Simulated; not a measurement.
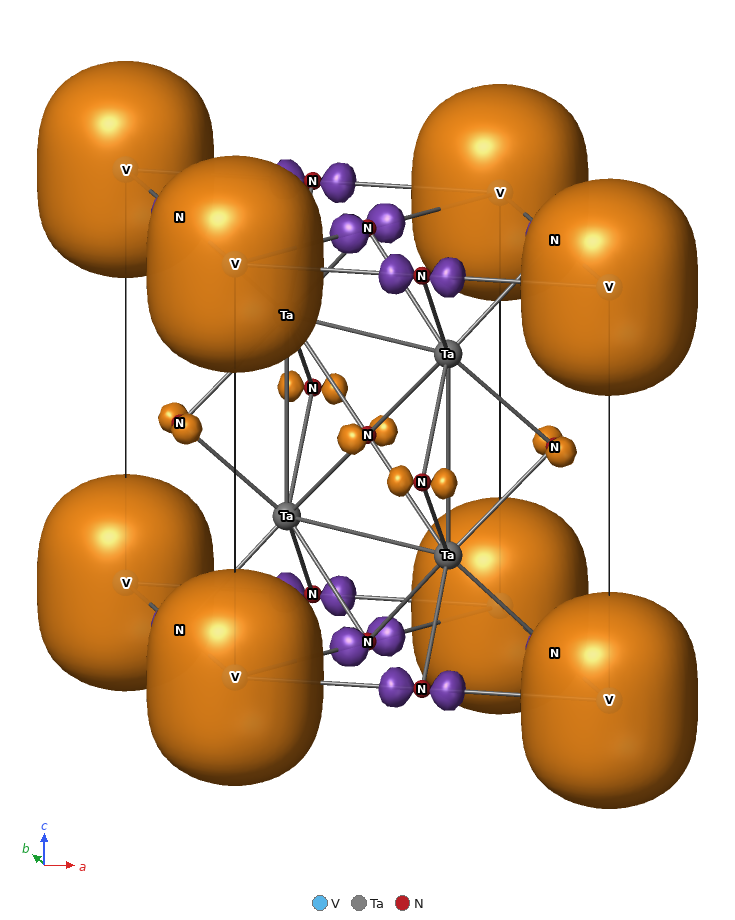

Ta₄VN₆ (distorted or defective cell). Isosurfaces of the spin density at +0.05 (orange) and −0.05 e/Å³ (purple), seen slightly off an axis. Sticks mark near contacts.

Spin-polarised.

Theory: DFT PBE, scalar-relativistic, plane waves, PAW.

Core electrons are frozen (PAW), and the valence fields are smoothed inside the atomic spheres.

Describe the spin distribution.

The spin density sits on V: +2.6 μB in one cell of 11 atoms: a single local moment. The cell of the calculation (11 atoms) carries 3.5 μB of net spin moment.

Time and hardware: the PBE relaxation behind this took 49 s on 4 threads of Intel Xeon at 2.5 GHz (Skylake/Cascade Lake). Shared host; development build.
